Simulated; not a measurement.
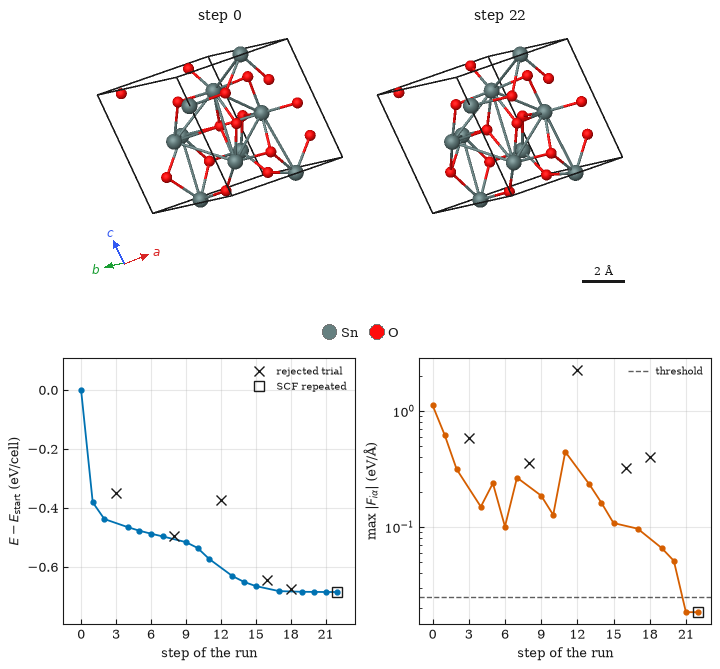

First and last geometry of a relaxation of a defect cell of composition Sn9O16 (cell charge +1), with the history of the run. Style: ball-and-stick. Shown: the cell of the calculation (origin shifted), from a free direction.

Case: Sn interstitial, charge +1, atoms relaxed at the host's cell.

Level of theory: DFT PBE, scalar-relativistic, plane waves, PAW. (plane-wave cutoff 420 eV; k-point mesh 3 × 3 × 3; occupations gaussian; smearing width 0.01 eV; collinear spin; atoms relaxed in a fixed cell; force threshold 0.025 eV/Å; at most 45 steps)

Did the run converge, and what did it change?

It converged. Over 16 accepted moves (22 points after the start) the energy falls by 0.685 eV per cell of the calculation. The largest force component goes from 1.1 to 0.018 eV/Å. The line search rejected the trial steps at points 3, 8, 12, 16, 18 of the run, counted from 0. 1 step only repeated the SCF at the same geometry. The atom that moves furthest is an O atom (0.65 Å along [−3 2 0]). Largest moves by element: O 0.65 Å, Sn 0.25 Å. The lattice vectors keep their values. Some distances before and after: O–Sn 2.120 → 2.904 Å, O–Sn 2.598 → 2.085 Å, O–Sn 2.903 → 2.403 Å, O–Sn 2.882 → 2.403 Å. Among the angles between lasting bonds that change: Sn–O–Sn 133.4° → 120.1°, Sn–O–Sn 117.1° → 129.0°, Sn–O–Sn 117.8° → 129.1°. The program noted that the starting moments weren't kept. The run took 23 min on 4 threads of Arm Neoverse V2, with other jobs on the host, peak memory 1.8 GiB.

| step | E − E(0), meV/atom | largest force component, eV/Å | note |
| --- | --- | --- | --- |
| 0 | 0.00 | 1.1254 |  |
| 1 | -15.23 | 0.6249 |  |
| 2 | -17.49 | 0.3148 |  |
| 3 | -13.90 | 0.5852 | rejected |
| 4 | -18.58 | 0.1498 |  |
| 5 | -19.07 | 0.2385 |  |
| 6 | -19.47 | 0.1011 |  |
| 7 | -19.84 | 0.2670 |  |
| 8 | -19.75 | 0.3602 | rejected |
| 9 | -20.62 | 0.1867 |  |
| 10 | -21.40 | 0.1274 |  |
| 11 | -22.90 | 0.4460 |  |
| 12 | -14.84 | 2.2717 | rejected |
| 13 | -25.22 | 0.2335 |  |
| 14 | -26.02 | 0.1618 |  |
| 15 | -26.58 | 0.1083 |  |
| 16 | -25.76 | 0.3231 | rejected |
| 17 | -27.26 | 0.0969 |  |
| 18 | -27.02 | 0.4007 | rejected |
| 19 | -27.36 | 0.0659 |  |
| 20 | -27.37 | 0.0511 |  |
| 21 | -27.38 | 0.0185 |  |
| 22 | -27.38 | 0.0184 | same geometry, SCF repeated |

Limits of the set-up: the periodic images lie only 6.8 Å apart, so the values are limited by the cell's size; the cell is charged, on a uniform background, and energies carry no finite-size correction.
